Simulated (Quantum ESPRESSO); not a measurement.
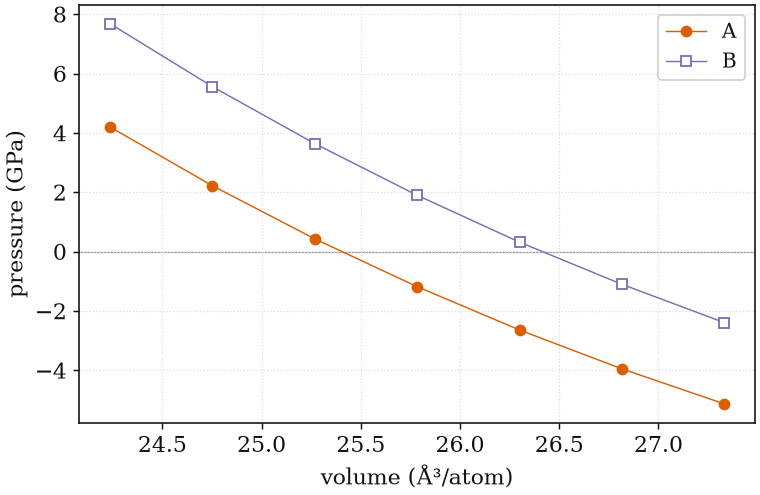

Plotted: pressure against volume, with one curve for each functional, for ZrSe₂ (space group P-3m1). The labels are replaced by letters. In alphabetical order the cases are: PBE; PBEsol.

Calculation (Quantum ESPRESSO 7.5): plane-wave DFT, no spin polarisation; energies at scaled volumes of the given cell, shape and fractions fixed, counted from the fit's minimum, third-order Birch-Murnaghan fit. All runs: no spin polarisation.

k mesh 8×8×5; occupations Fermi–Dirac; smearing width 0.05 eV.

Question: Which letter stands for which functional?

Answer: A: PBEsol; B: PBE.

Note: the atomic fractions, and in a volume scan the shape, are frozen while scaling, which makes layered, chain and framework solids too stiff.

Run times: 16 timed runs behind this (inputs of 3 atoms) needed 46 s to 18 min of wall time each (median 2.4 min), on one thread of Arm Neoverse V1 or Intel Xeon Platinum 8375C (Ice Lake). The hosts were shared with other jobs, which can slow a run.
